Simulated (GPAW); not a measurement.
System: Sb (space group R-3m).

How it was computed, with GPAW 26.7.0: PAW DFT in plane waves, on a grid or in atomic orbitals, no spin polarisation; energies at scaled volumes of the given cell, shape and fractions fixed, counted from the fit's minimum, third-order Birch-Murnaghan fit. All runs: no spin polarisation.

occupations Fermi–Dirac; smearing width 0.05 eV; wave cutoff 600 eV.

Settings that differ: LDA: k mesh 6×6×6, potentials GPAW-PAW-data-sets-(gpaw-data-1.2.1); PBEsol: k mesh 8×8×8, potentials PAW-data-sets-made-by gpaw-setup-for-the-functional; r2SCAN: k mesh 6×6×6, potentials GPAW-PAW-data-sets-(gpaw-data-1.2.1).

Describe the result: the pressure against volume, with one curve for each functional. The cases: LDA; PBEsol; r2SCAN.

The fitted equilibrium volumes, smallest first, are LDA 29.461, PBEsol 30.070, r2SCAN 31.045 Å³/atom. The fitted bulk moduli, smallest first, are r2SCAN 53.4, PBEsol 57.6, LDA 59.8 GPa. For LDA, the pressure falls from 2.35 GPa at volume 28.39 Å³/atom to −4.23 GPa at 32.02 Å³/atom, and changes sign near 29.45 Å³/atom. For PBEsol, the pressure falls from 3.75 GPa at volume 28.39 Å³/atom to −3.17 GPa at 32.02 Å³/atom, and changes sign near 30.06 Å³/atom. For r2SCAN, the pressure falls from 5.85 GPa at volume 28.39 Å³/atom to −1.59 GPa at 32.02 Å³/atom, and changes sign near 31.03 Å³/atom.

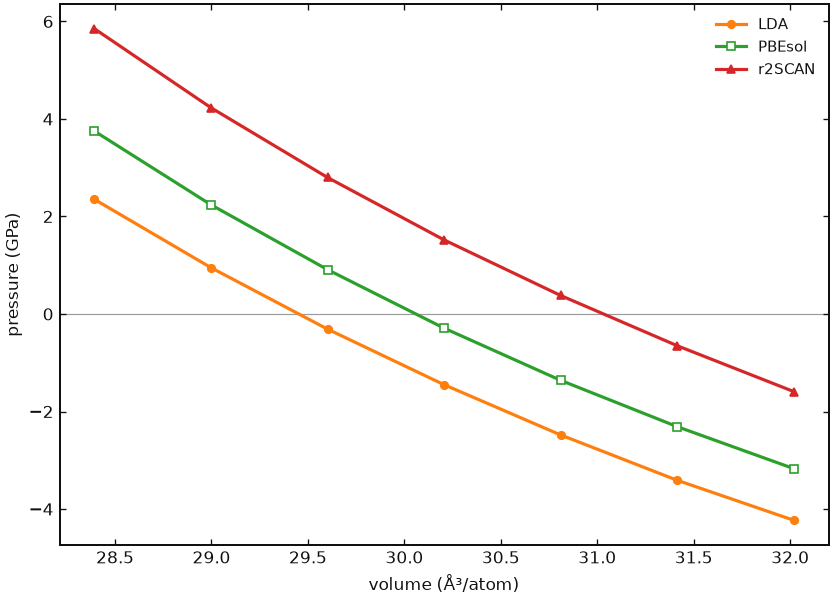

Note: the atomic fractions, and in a volume scan the shape, are frozen while scaling, which makes layered, chain and framework solids too stiff.

Wall-clock times with 2 atoms in the input: LDA equation of state, 2.9 min on one thread of Arm Neoverse V2; r2SCAN equation of state, 3.7 min on 4 MPI ranks of Intel Xeon 6975P-C (Granite Rapids); PBEsol equation of state, 7.3 min on one thread of Arm Neoverse V1. Each time covers all that its run computed. The hosts were shared with other jobs.
